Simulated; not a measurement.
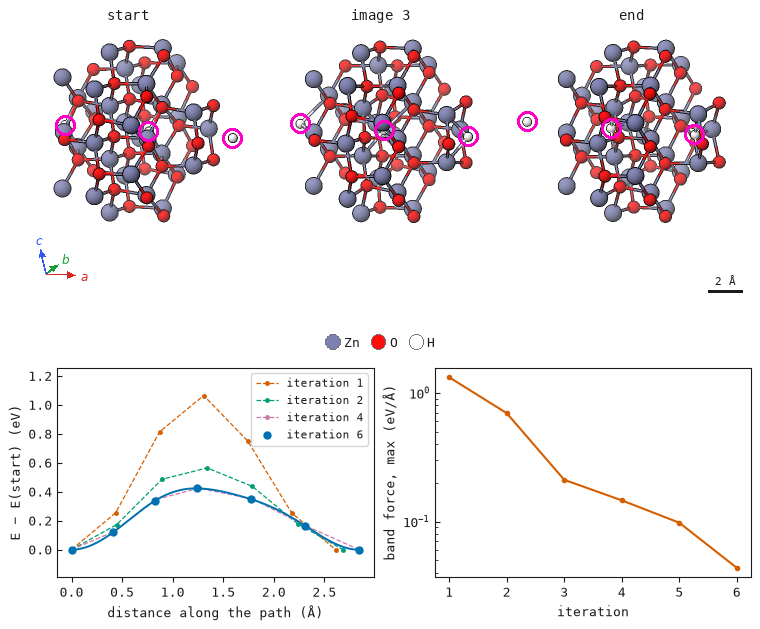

A nudged-elastic-band calculation for a defect cell of composition Zn$_{6}$HO$_{6}$ (cell charge −1) (13 atoms in the cell). Images are numbered from 0 (start) to 6 (end). The plot follows the band through its iterations. A ball-and-stick model of the atoms within 5.5 Å of the middle of the path, seen slightly off an axis. The moving atom is ringed, with any periodic copies. Bonds to atoms that aren't drawn are left out.

Method: DFT PBE, scalar-relativistic, plane waves, PAW. Set-up: plane-wave cutoff 420 eV; k-point mesh 3 × 3 × 3; Gaussian smearing 0.02 eV; 5 movable images; climbing image.

### Judge this run.

The run is converged, with reservations. The band converged in 6 iterations. The largest component of the band force went from 1.3 to 0.044 eV/Å. The climbing image converged on the top of the path. Its curvatures weren't checked. The first iteration put the highest image at 1.07 eV. The barrier is about 0.42 eV in both directions, with image 3 at the top; the ends have the same energy.

Limits of the set-up: the periodic images lie only 5.3 Å apart, so the values are limited by the cell's size; the cell is charged, on a uniform background, and energies carry no finite-size correction.

The run took 2.8 min on 4 threads of AMD EPYC 7R43 64-Core Processor (Zen 3) (shared host), peak memory 1.2 GiB.
